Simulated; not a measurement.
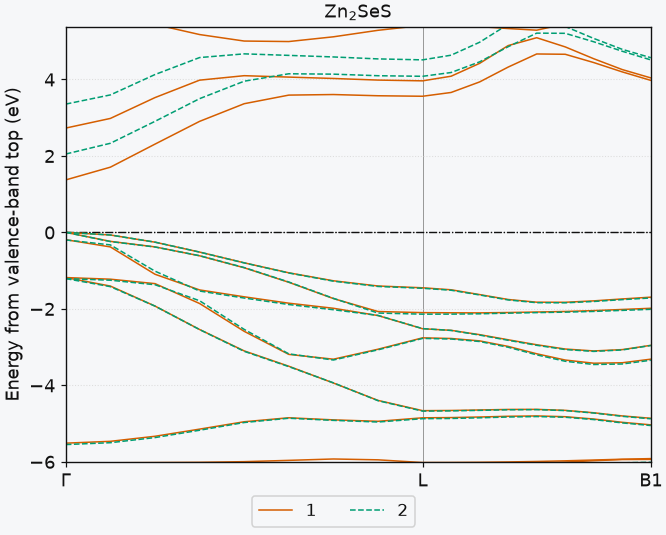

Band structures of Zn2SeS, space group R3m, 4 atoms in the primitive cell (a = 3.907 Å, c = 19.151 Å (hexagonal axes)), by two methods on the same cell. Each is counted from its own valence-band top.

### Which curve is which? The methods: r2SCAN, PBEsol.

1 is PBEsol; 2 is r2SCAN. PBEsol gives a gap of 1.37 eV along the path and r2SCAN gives a gap of 2.05 eV along the path.

Settings. PBEsol: all-electron LAPW, no spin polarisation, no spin-orbit coupling, 8×8×8 k mesh, Fermi-Dirac smearing of 0.05 eV. r2SCAN: all-electron LAPW, no spin polarisation, no spin-orbit coupling, 8×8×8 k mesh, Fermi-Dirac smearing of 0.05 eV.

In reduced coordinates of the cell that was run, L is (0.5, 0, 0) and B1 is (0.5, 0.187, −0.187). Spin-orbit coupling is left out, which matters for Se. LDA, GGA and most meta-GGA functionals understate gaps. The cell comes from a database of computed structures, and whether it is the stable form of this composition wasn't checked.

Wall-clock times with 4 atoms in the input: PBEsol band structure, 88 s; r2SCAN band structure, 95 s. They ran on 2 threads of Arm Neoverse V1. The times give a sense of scale, and aren't a controlled comparison. The hosts were shared, so the times are rough. The program was a development build.
